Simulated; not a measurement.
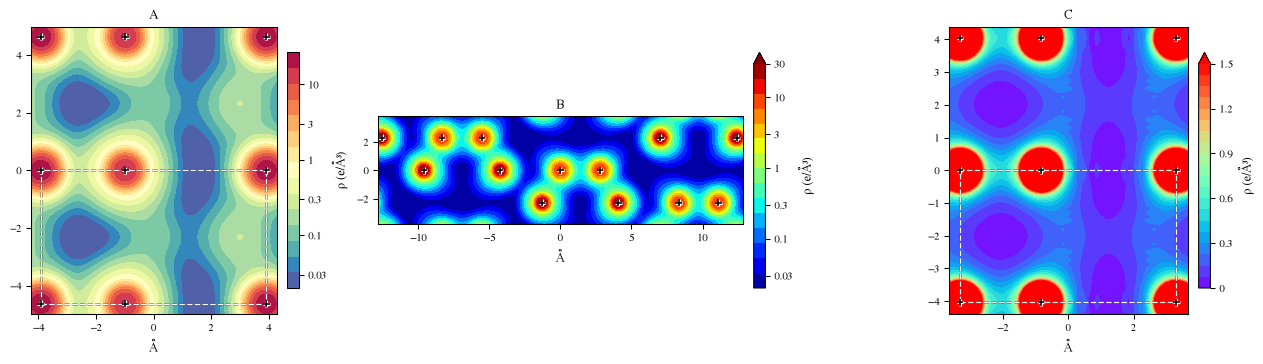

The valence pseudo-density of 3 systems, each on a plane through atoms (crosses mark nuclei in the plane).

These are results of an electronic-structure code, DFT, PBE, PAW with the program's default frozen-core files, scalar-relativistic, not measurements.

System 1: CdTe, the (11̄0) plane of the conventional cell. Space group P6₃mc; a structure from a database of computed crystals, not necessarily the ambient phase; changed on purpose from its base cell (zz strain of +3 %, PAW files).

System 2: Ge, the (11̄0) plane of the conventional cell. Space group P6₃/mmc; a structure from a database of computed crystals, not necessarily the ambient phase; changed on purpose from its base cell (equal xx and yy strain of +1 %, PAW files).

System 3: InSe, the (110) plane of the conventional cell. Space group R3m; changed on purpose from its base cell (equal xx and yy strain of -1 %, PAW files); not relaxed (largest force 0.4 eV/Å); computed pressure about 4 GPa in this cell.

```
In Se
1.0
     3.96000    0.00000    0.00000
    -1.98000    3.42946    0.00000
     0.00000    0.00000   24.95001
In Se
6 6
Direct
  0.00000 0.00000 0.00000
  0.66667 0.33333 0.33333
  0.33333 0.66667 0.66667
  0.00000 0.00000 0.11220
  0.66667 0.33333 0.44553
  0.33333 0.66667 0.77887
  0.33333 0.66667 0.28217
  0.00000 0.00000 0.61550
  0.66667 0.33333 0.94883
  0.66667 0.33333 0.16333
  0.33333 0.66667 0.49667
  0.00000 0.00000 0.83000
```

Match each panel to its system.

Answer. Panel A is system 1, CdTe: the plane holds Cd and Te. Cd–Te (2.93 Å): the density is about 0.29 e/Å³ at the midpoint. Panel B is system 3, InSe: the plane holds In and Se. In–Se (2.62 Å): ρ is about 0.42 e/Å³ halfway. Panel C is system 2, Ge: the plane holds Ge. Ge–Ge (2.47 Å): ρ at the midpoint is about 0.5 e/Å³.

Time and hardware: 3 timed runs behind this (inputs of 4 atoms) needed 13 to 31 s of wall time each, on one thread of Arm Neoverse V1 or Arm Neoverse V2. Launch command: `dft run input.yaml --threads 1 --pin off --max-ram 4096MiB --backend cpu --events-out ev --progress --plain --runs-dir out`. The hosts were shared with other jobs. The program was a development build.
